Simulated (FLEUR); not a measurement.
**CoPtO₂: 7 runs along one coordinate**

System: CoPtO₂ (R-3m, 4 atoms in the cell).
Method: Kohn-Sham DFT of a periodic cell, PBEsol, all-electron, spin-polarised (FLEUR MaX-R8.1 (later development tree)).

The 7 runs differ only in the geometry, by an even scaling of the cell at fixed fractional positions. The structure derives from a Materials Project entry.

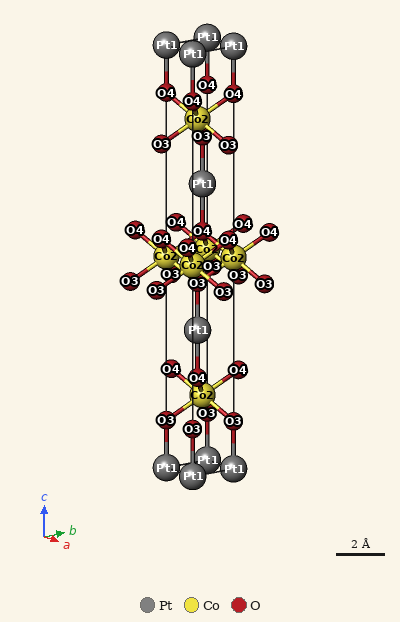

Figure 1. The structure of run 4 (ball-and-stick view of the cell 3 times as large as that of the calculation, set on its symmetry axes, seen slightly off an axis; bonded neighbours outside the cell are drawn too; atoms are numbered from 1 in the order of the input). An atom can appear more than once, as a periodic image.

## Input of run 4
```
<?xml version="1.0" encoding="UTF-8" standalone="no"?>
<fleurInput fleurInputVersion="0.39">
   <comment>
      CoPtO2                                                                                              
   </comment>
   <calculationSetup>
      <cutoffs Kmax="5.38" Gmax="16.7" GmaxXC="16.7" numbands="0"/>
      <scfLoop itmax="60" minDistance="0.00001" maxIterBroyd="15" imix="Anderson" alpha="0.05" precondParam="0.0" spinf="2.0" sdNocoIR="T"/>
      <coreElectrons ctail="T" frcor="F" kcrel="0" coretail_lmax="0"/>
      <xcFunctional name="PBEs" relativisticCorrections="F"/>
      <magnetism jspins="2"/>
      <soc l_soc="F" theta="0.0" phi="0.0" spav="F"/>
      <expertModes spex="0" secvar="F"/>
      <geometryOptimization l_f="T" forcealpha="1.0" forcemix="BFGS" epsdisp="0.0005" epsforce="0.0002"/>
      <ldaU l_linMix="F" mixParam="0.05" spinf="1.0"/>
   </calculationSetup>
   <cell>
      <bzIntegration valenceElectrons="47.0" mode="hist" fermiSmearingEnergy="0.00183747">
         <kPointListSelection listName="default-1"/>
         <!-- k-points included here -->
         <xi:include xmlns:xi="http://www.w3.org/2001/XInclude" href="kpts.xml"> </xi:include>
      </bzIntegration>
      <!-- symmetry operations included here -->
      <xi:include xmlns:xi="http://www.w3.org/2001/XInclude" href="sym.xml"> </xi:include>
      <bulkLattice scale="1.0">
         <bravaisMatrix>
            <row-1>    2.6688033577084913     1.5408343369464217    11.2238187641979081</row-1>
            <row-2>   -2.6688033577084913     1.5408343369464217    11.2238187641979081</row-2>
            <row-3>    0.0000000000000000    -3.0816686738928434    11.2238187641979081</row-3>
         </bravaisMatrix>
      </bulkLattice>
   </cell>
   <atomSpecies>
      <species name="Platinum (Pt)" element="Pt" atomicNumber="78">
         <mtSphere radius="2.0" gridPoints="681" logIncrement="0.019"/>
         <atomicCutoffs lmax="8" lnonsphr="8"/>
         <electronConfig flipSpins="F">
            <coreConfig>(1s1/2) (2s1/2) (2p1/2) (2p3/2) (3s1/2) (3p1/2) (3p3/2) (4s1/2) (3d3/2) (3d5/2) (4p1/2) (4p3/2) (4d3/2) (4d5/2) (4f5/2) (4f7/2)</coreConfig>
            <valenceConfig>(5s1/2) (5p1/2) (5p3/2) (6s1/2) (5d3/2) (5d5/2)</valenceConfig>
            <stateOccupation state="(6s1/2)" spinUp="0.500000" spinDown="0.500000"/>
            <stateOccupation state="(5d3/2)" spinUp="1.800000" spinDown="1.800000"/>
            <stateOccupation state="(5d5/2)" spinUp="2.700000" spinDown="2.700000"/>
         </electronConfig>
         <energyParameters s="6" p="6" d="5" f="5"/>
         <lo type="SCLO" l="0" n="5" eDeriv="0"/>
         <lo type="SCLO" l="1" n="5" eDeriv="0"/>
         <lo type="SCLO" l="1" n="5" eDeriv="1"/>
         <lo type="SCLO" l="2" n="5" eDeriv="2"/>
         <lo type="SCLO" l="3" n="5" eDeriv="2"/>
      </species>
      <species name="Cobalt (Co2.000" element="Co" atomicNumber="27">
         <mtSphere radius="1.82" gridPoints="621" logIncrement="0.019"/>
         <atomicCutoffs lmax="8" lnonsphr="8"/>
         <electronConfig flipSpins="F">
            <coreConfig>(1s1/2) (2s1/2) (2p1/2) (2p3/2)</coreConfig>
            <valenceConfig>(3s1/2) (3p1/2) (3p3/2) (4s1/2) (3d3/2) (3d5/2)</valenceConfig>
            <stateOccupation state="(3d3/2)" spinUp="1.5" spinDown="1.3"/>
            <stateOccupation state="(3d5/2)" spinUp="3.0" spinDown="1.2"/>
         </electronConfig>
         <energyParameters s="4" p="4" d="3" f="4"/>
         <lo type="SCLO" l="0" n="3" eDeriv="0"/>
         <lo type="SCLO" l="1" n="3" eDeriv="0"/>
         <lo type="SCLO" l="1" n="3" eDeriv="1"/>
         <lo type="SCLO" l="2" n="3" eDeriv="2"/>
         <lo type="SCLO" l="3" n="4" eDeriv="2"/>
      </species>
      <species name="Oxygen (O)" element="O" atomicNumber="8">
         <mtSphere radius="1.4" gridPoints="477" logIncrement="0.022"/>
         <atomicCutoffs lmax="8" lnonsphr="8"/>
         <electronConfig flipSpins="F">
            <coreConfig>(1s1/2)</coreConfig>
            <valenceConfig>(2s1/2) (2p1/2) (2p3/2)</valenceConfig>
            <stateOccupation state="(2p1/2)" spinUp="0.666667" spinDown="0.666667"/>
            <stateOccupation state="(2p3/2)" spinUp="1.333333" spinDown="1.333333"/>
         </electronConfig>
         <energyParameters s="2" p="2" d="3" f="4"/>
         <lo type="SCLO" l="0" n="2" eDeriv="2"/>
         <lo type="SCLO" l="1" n="2" eDeriv="2"/>
         <lo type="SCLO" l="2" n="3" eDeriv="2"/>
      </species>
   </atomSpecies>
   <atomGroups>
      <atomGroup species="Platinum (Pt)">
         <relPos label="                   1">.0000000000 .0000000000 .0000000000</relPos>
         <force calculate="T" relaxXYZ="TTT"/>
      </atomGroup>
      <atomGroup species="Cobalt (Co2.000">
         <relPos label="                   2">1.000/2.000 1.000/2.000 1.000/2.000</relPos>
         <force calculate="T" relaxXYZ="TTT"/>
      </atomGroup>
      <atomGroup species="Oxygen (O)">
         <relPos label="                   3">.1122440300 .1122440300 .1122440300</relPos>
         <relPos label="                   4">-.1122440300 -.1122440300 -.1122440300</relPos>
         <force calculate="T" relaxXYZ="TTT"/>
      </atomGroup>
   </atomGroups>
   <output dos="F" band="F" slice="F">
      <checks vchk="F" cdinf="F"/>
      <bandDOS minEnergy="-.5*Htr" maxEnergy="0.5*Htr" sigma="0.015" storeEVData="T"/>
      <vacuumDOS vacdos="F" integ="F" star="F" nstars="0" locx1="0.0" locy1="0.0" locx2="0.0" locy2="0.0" nstm="0" tworkf="0.0"/>
      <unfoldingBand unfoldBand="F" supercellX="1" supercellY="1" supercellZ="1"/>
      <plotting iplot="0" polar="F">
         <plot TwoD="T" vec1="  1.0  0.0  0.0" vec2="  0.0  1.0  0.0" vec3="  0.0  0.0  1.0" zero="  0.0  0.0  0.0" file="plot"/>
      </plotting>
      <chargeDensitySlicing numkpt="0" minEigenval="0.0" maxEigenval="0.0" nnne="0" pallst="F"/>
      <specialOutput eonly="F"/>
      <moessbauerParams electricFieldGradient="T" isomerShift="T" coreHyperfine="T" valenceHyperfine="T"/>
      <magneticCircularDichroism mcd="F" energyLo="-10.0" energyUp="0.0"/>
   </output>
  <!-- We include the file relax.xml here to enable relaxations (see documentation) -->
  <xi:include xmlns:xi="http://www.w3.org/2001/XInclude" href="relax.xml"> <xi:fallback/> </xi:include>
</fleurInput>
```

Command:
```bash
inpgen -f crystal.txt -profile fastHighL; mpirun -n 4 fleur_MPI -pe_per_kpt 1
```

Run 3 has the same physical settings and fractional positions; its lattice vectors (Å) are:
```
   1.402791    0.809902    5.899526
  -1.402791    0.809902    5.899526
   0.000000   -1.619804    5.899526
```

## Results, with one run withheld

| run | volume per atom (Å³) | free energy per atom, from the lowest run given (meV) |
| --- | --- | --- |
| 1 | 9.644 | 14.64 |
| 2 | 9.849 | 1.84 |
| 3 | 10.054 | ? |
| 4 | 10.259 | 0.00 |
| 5 | 10.464 | 9.20 |
| 6 | 10.669 | 24.17 |
| 7 | 10.875 | 44.23 |

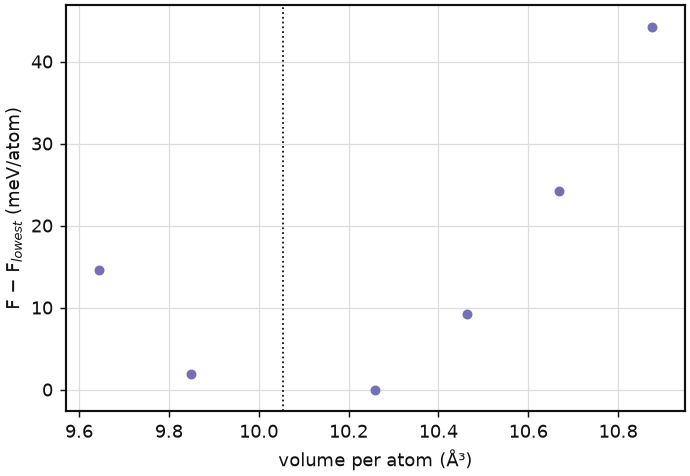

Figure 2. Free energy per atom of the runs given; the dotted line marks run 3.

What should run 3 give?

A cubic polynomial in V^(−2/3) (the Birch–Murnaghan form), fitted to the 6 runs given, misses them by at most 0.03 meV per atom. With x = V^(−2/3) − 0.21154 Å⁻², it reads F = 0.60362 − 2383.1 x + 4.1752e+05 x² + 9.9581e+05 x³ (meV per atom). At run 3 it gives −2.73 meV per atom, and the run itself gives −2.73. The fit has its minimum at 10.076 Å³ per atom, where V d²F/dV² gives 277 GPa. Cell shape and fractional positions are held, so this is the stiffness under even scaling; the relaxed bulk modulus wasn't computed.

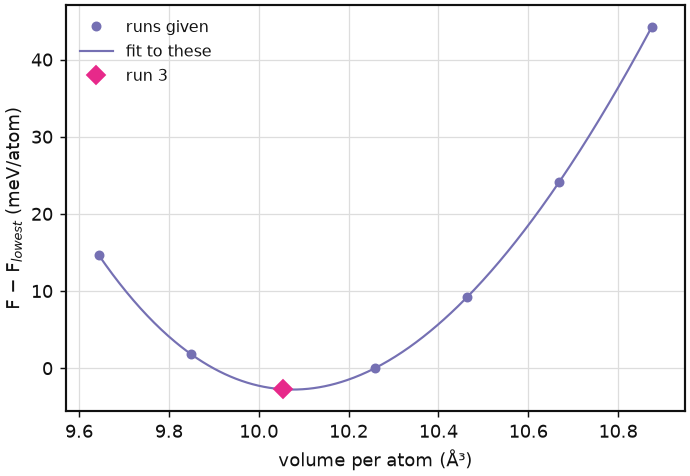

Figure 3. The fit and the withheld run.

## Output (run 3)
```
Welcome to FLEUR        (www.flapw.de)
      MaX-Release 8.1          (www.max-centre.eu)

 ========== k-point set info ==========
 Selected k-point list: default-1
 k-point list type: mesh
 11 x 11 x 11
 Number of k points: 146

 ------------Calculation Setup---------------------------
 Number of MPI-tasks      :            4
 Number of PE/node        :            4
 Number of OMP-threads    :            1
 Using exactly            1  PE per kpt
 Using exactly            1  PE per kpt
 k-points in parallel     :            4
 pe's per k-point         :            1
 No of k-point loops      :           36
 Info/Warning             : your k-point parallelism is not fully load-balanced
 Using exactly            1  PE per kpt
 Using exactly            1  PE per kpt
 Eigenvalue solver        :       lapack
 Number of basis functions:          873
 Approximate size of matrices (H+S) per k-point:         0.011 GB
 --------------------------------------------------------

 Iteration:     1   Distance:      55.03979840 me/bohr^3

 Iteration:     2   Distance:      35.90705817 me/bohr^3

 Iteration:     3   Distance:      32.65088024 me/bohr^3

 Iteration:     4   Distance:      34.52903721 me/bohr^3

 Iteration:     5   Distance:      28.32942658 me/bohr^3

 Iteration:     6   Distance:      17.62815643 me/bohr^3

 Iteration:     7   Distance:      11.83344537 me/bohr^3

 Iteration:     8   Distance:       8.35260859 me/bohr^3

 Iteration:     9   Distance:       7.86591938 me/bohr^3

 Iteration:    10   Distance:       6.30105326 me/bohr^3

 Iteration:    11   Distance:       2.77834850 me/bohr^3

 Iteration:    12   Distance:       1.20099038 me/bohr^3

 Iteration:    13   Distance:       0.66542805 me/bohr^3

 Iteration:    14   Distance:       0.34714569 me/bohr^3

 Iteration:    15   Distance:       0.53015395 me/bohr^3

 Iteration:    16   Distance:       0.50770434 me/bohr^3

 Iteration:    17   Distance:       0.37053972 me/bohr^3

 Iteration:    18   Distance:       0.09354933 me/bohr^3

 Iteration:    19   Distance:       0.03996695 me/bohr^3

 Iteration:    20   Distance:       0.03864075 me/bohr^3

 Iteration:    21   Distance:       0.01305893 me/bohr^3

 Iteration:    22   Distance:       0.01112725 me/bohr^3

 Iteration:    23   Distance:       0.00716618 me/bohr^3

 Iteration:    24   Distance:       0.00357867 me/bohr^3

 Iteration:    25   Distance:       0.00143686 me/bohr^3

 Iteration:    26   Distance:       0.00108092 me/bohr^3

 Iteration:    27   Distance:       0.00059124 me/bohr^3

 Iteration:    28   Distance:       0.00017853 me/bohr^3

 Iteration:    29   Distance:       0.00014320 me/bohr^3

 Iteration:    30   Distance:       0.00010171 me/bohr^3

 Iteration:    31   Distance:       0.00009635 me/bohr^3

 Iteration:    32   Distance:       0.00006436 me/bohr^3

 Iteration:    33   Distance:       0.00003512 me/bohr^3

 Iteration:    34   Distance:       0.00001500 me/bohr^3

 Iteration:    35   Distance:       0.00000462 me/bohr^3

 ********************************************************************
 Run finished successfully
 Stop message:
   all done
 ********************************************************************
```

Notes: Spin–orbit coupling is left out, which matters for Pt.

Cost: 6 of the runs behind this (PBEsol equation of state; inputs of 4 atoms) took 6.8 to 9.6 min of wall time each (median 8.2 min), on 4 MPI ranks of Intel Xeon 6975P-C (Granite Rapids). The hosts were shared with other jobs, which can slow a run.
